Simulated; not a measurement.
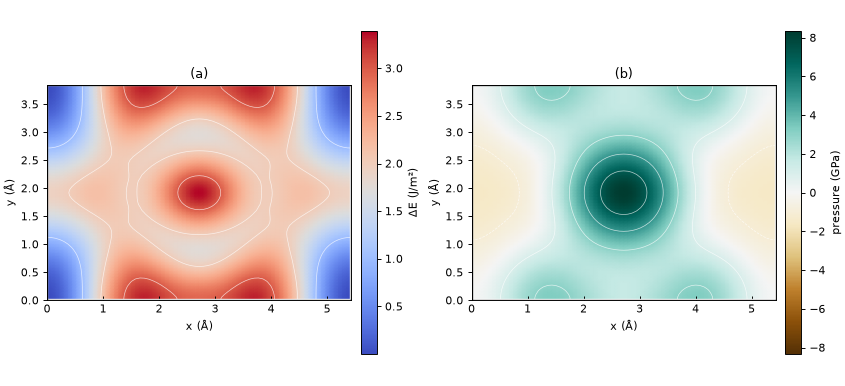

Si (Fd-3m, No. 227; 12 atoms in the cell). Gamma surface: rigid slide across a plane, one fault a cell; the plane is (0 1 1) of the conventional cell. Places are given modulo a cell vector. The map is drawn in real space over the plane of the slide. Nothing is relaxed (rigid halves, spacing across the cut fixed). Grid: 8 × 8 points; 25 points were computed and 39 follow by symmetry. Energies: J/m², counted from the lowest grid point. The band gap closes in part of the range. All numbers below come from an electronic-structure code, DFT PBEsol, scalar-relativistic, plane waves, PAW. Settings: cutoff 420 eV, k-mesh 6×9×3 in the order of the run's cell vectors, gaussian smearing 0.05 eV, no spin polarisation.

Panel (a) is the energy; panel (b) is the computed pressure, in GPa.

Drawn: a smooth colour map with a few white contour lines, the outline of one cell of the plane. Between grid points the surface is interpolated.

Question: How does the pressure vary over the map, and what is it at the lowest grid point?

Answer: It runs from −1.5 GPa at (0/8, 4/8) of the cell vectors to 8.3 GPa at (4/8, 4/8) of the cell vectors. At the lowest grid point, (0/8, 0/8) of the cell vectors, it is 0.0 GPa.

PAW datasets: the set soft_1.

Time and hardware: the run behind this (12 atoms in its input) needed 18 min on 2 threads of Arm Neoverse N1. The command was `dft run input.yaml --threads 2 --pin off --max-ram 4096MiB --backend cpu --events-out ev --progress --plain --runs-dir out`. The host was shared, and the program was a development build.
